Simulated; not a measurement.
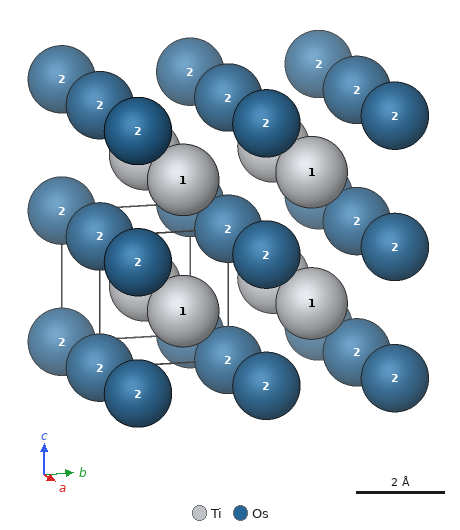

Reference structure: solid TiOs (set up in Pm-3m). Style: spheres-only. Shown: the cell of the calculation, repeated 2 × 2 × 2 with one cell outlined, slightly off an axis.

All numbers below come from DFT PBEsol, scalar-relativistic, plane waves, PAW. (plane-wave cutoff 420 eV; k-point mesh 14 × 14 × 14; occupations gaussian; smearing width 0.1 eV; no spin polarisation)

The variant: All lengths are scaled by +1.0 % (volume +3.0 %), the atoms keeping their fractional coordinates. No relaxation follows.

Question: What is the effect?

Answer: The energy rises by 10.2 meV per atom. Pressure: 0.0 GPa before, −7.4 GPa after. All forces vanish by symmetry. Among the bonded contacts that change: Os–Ti 2.652 → 2.678 Å. The space group stays Pm-3m (No. 221).

Timing: of two timed runs behind this (inputs of 2 atoms), the shorter took 5.2 s of wall time and the longer 20 s, on one thread of Arm Neoverse V1 or Intel Xeon Platinum 8259CL (Skylake/Cascade Lake). The hosts were shared, and the program was a development build.
